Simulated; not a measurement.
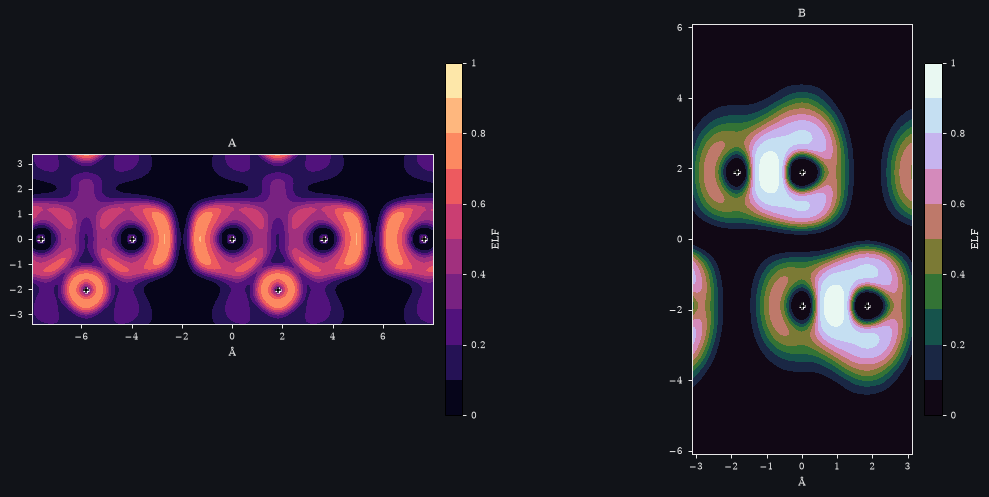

The electron localisation function of 2 systems, each on a plane through atoms (crosses mark nuclei in the plane).

The calculation used an electronic-structure code, DFT PBE+D3(BJ), scalar-relativistic, plane waves, PAW.

System 1: BP (slab), the (110) plane of the calculation cell, a cut from vacuum to vacuum. 

System 2: Te2Mo, the (11̄0) plane of the calculation cell. Space group P-6m2; a cell that goes back to a database of computed crystals (as listed there, or changed since), not necessarily the ambient phase; computed without spin polarisation.

```
Te Mo
1.0
    -3.49516    0.00000    0.00000
    -1.74758   -3.02690    0.00000
     0.00000    0.00000   15.24912
Te Mo
4 2
Cartesian
  -1.7476 -1.0090 5.8055
  -1.7476 -1.0090 13.4301
  -1.7476 -1.0090 1.8191
  -1.7476 -1.0090 9.4436
  0.0000 0.0000 7.6246
  0.0000 0.0000 0.0000
```

**Match each panel to its system.**

Panel A is system 2, Te2Mo: the plane holds Te and Mo. Te–Mo (2.72 Å): the ELF is about 0.55 at the midpoint. Panel B is system 1, BP: the plane holds B and P. B–P (1.85 Å): the ELF peaks at about 0.95 between the atoms: a shared electron pair.

Cost: of two timed runs behind this (PBE+D3(BJ) single point; inputs of 4 to 6 atoms), the shorter took 1.1 s of wall time and the longer 12 s, on 2 to 4 threads of Arm Neoverse V1 or Intel Xeon Platinum 8259CL (Skylake/Cascade Lake). The hosts were shared with other jobs. The program was a development build.
